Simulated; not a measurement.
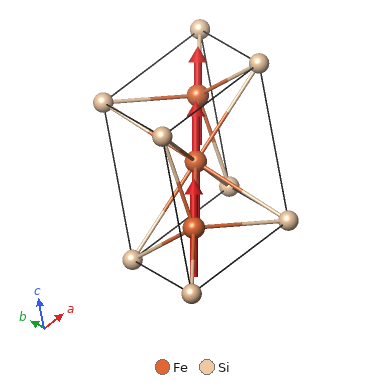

View slightly off an axis, drawn as a ball-and-stick model. The parallelepiped is the simulation cell. Arrows are the site magnetic moments above 0.25 μB (those induced on non-metal atoms are left out); longer means larger, and red and blue are up and down (without spin-orbit coupling the axis itself is arbitrary).

This is the state reached for Fe3Si. The numbers come from DFT PBE, scalar-relativistic, plane waves, PAW, using E_cut = 420 eV, k-grid 16×16×16, Gaussian smearing of 0.1 eV, collinear spins.

> Read the magnetic state from the picture.

Ferromagnetic (within this cell). Site moments: 3 Fe +1.3 to +2.5 μB. The net spin moment of the whole cell is 5.0 μB.

Starting structure: a structure listed in the Materials Project. It was relaxed with the program, DFT PBE, scalar-relativistic, plane waves, PAW under a constraint or pressure on the cell, so some stress remains.

The PBE cell relaxation behind this (4 atoms in its input) took 7.5 min of wall time on one thread of Intel Xeon 6975P-C (Granite Rapids), with a peak memory of 2.3 GiB. The host was shared, and the program was a development build.
